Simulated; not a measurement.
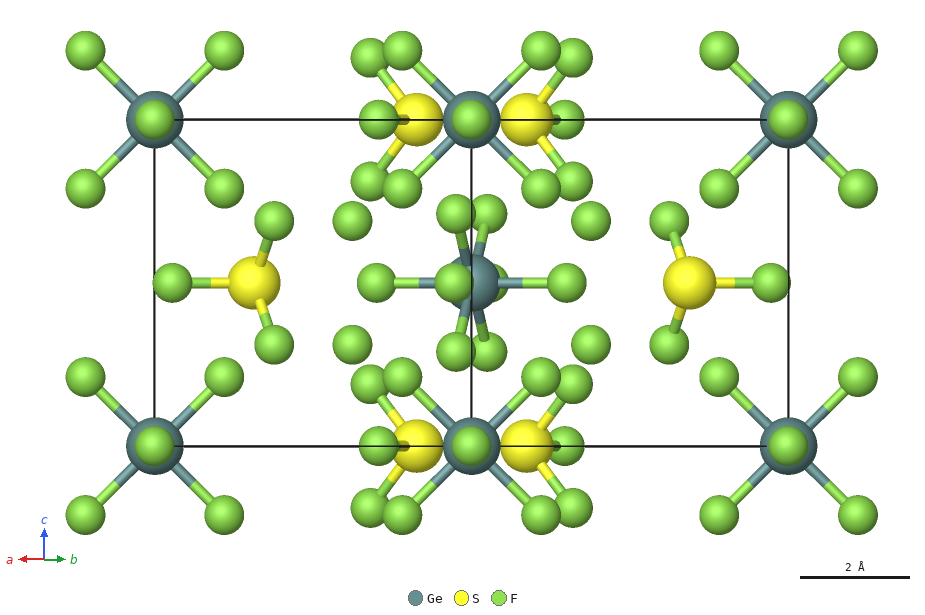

An orthographic ball-and-stick view of the structure, along [110]. The parallelepiped is the conventional unit cell. Some atoms of the next cells are drawn as well.

Size of the cell: a = 7.445 Å, b = 9.491 Å, c = 6.035 Å, α = 90.00°, β = 90.00°, γ = 90.00°.

The composition is GeS2F12.

### Which atoms are bonded to S?

Each S has three F in a trigonal pyramidal arrangement at about 1.5 Å.

### How many neighbours does Ge have, and of what kind?

Six F in an octahedral arrangement at about 1.8 Å.

### In how many dimensions do the bonds extend?

The bonds build separate GeF6 and SF3 groups.

The structure was taken from a structure listed in the Materials Project. Earlier steps of the study may have refined or changed the cell and positions. The program was used for an electronic-structure calculation on it.

The run behind this (30 atoms in its input) needed 3.6 min of wall time on one thread of Arm Neoverse V1. The host was shared, so the time is rough. The program was a development build.
